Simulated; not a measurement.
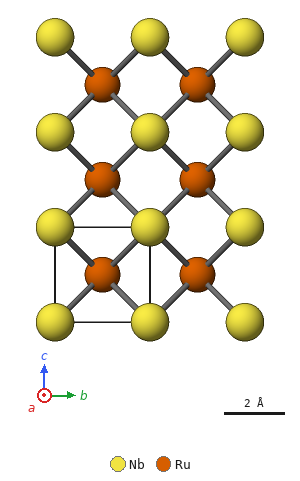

Energy scan for solid NbRu (Pm-3m), in which the cell is strained along y alone, with the atoms kept at their fractional coordinates. x, y and z are the Cartesian axes of the input. The picture shows the reference cell. The picture is a ball-and-stick view of the cell of the calculation, repeated 2 × 2 × 3 with one cell outlined, seen along the a axis.

The calculation used DFT PBE, scalar-relativistic, plane waves, PAW. Set-up: plane-wave cutoff 420 eV; k-point mesh 16 × 16 × 16; occupations gaussian; smearing width 0.15 eV; no spin polarisation. Energies (free energies at the smearing named) are counted from the cell as listed in its source, which wasn't relaxed.

Input
```yaml
crystal:
  lattice:
    - [3.184, 0.0, 0.0]
    - [0.0, 3.184, 0.0]
    - [0.0, 0.0, 3.184]
  atoms:
    - { symbol: Nb, position: [0.0, 0.0, 0.0] }
    - { symbol: Ru, position: [0.5, 0.5, 0.5] }
basis:
  ecutwfc: 420
kpoints:
  mp_grid: { grid: [16, 16, 16] }
hamiltonian:
  xc: pbe
scf:
  occupations: { method: gaussian, width: 0.15 }
output:
  forces: true
  stress: true
  eigenvalues: true
  write_density: true
  write_potential: true
  elf: true
  volumetric_format: npy
```

Run as
```bash
dft run input.yaml --threads 1 --pin off --max-ram 1228MiB --backend cpu --events-out ev --progress --plain --runs-dir out
```

**What energies does the calculation give (the strain: −0.1500, −0.0750, 0.0000, 0.0375, 0.1125, 0.1500)?**

```tsv
strain	ΔE (meV/atom)
−0.1500	364
−0.0750	51
0.0000	0
0.0375	16
0.1125	119
0.1500	209
```

Of the computed points the lowest is at the strain 0.00, 0 meV/atom. The unrelaxed reference is under a pressure of −2.2 GPa, which tilts the curve. The distortion takes the space group from Pm-3m to P4/mmm. At the strain −0.15 the cell of the drawing goes b 3.184 → 2.706 Å.

The computed profile:

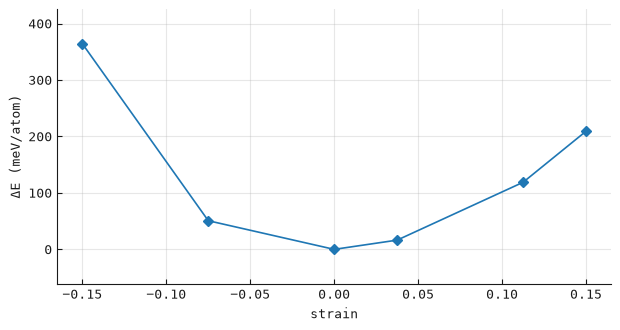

Timing: 6 of the runs behind this (PBE single point; inputs of 2 atoms) took 3.4 to 8.7 s of wall time each (median 6.1 s), on one thread (processor not recorded). The program was a development build.
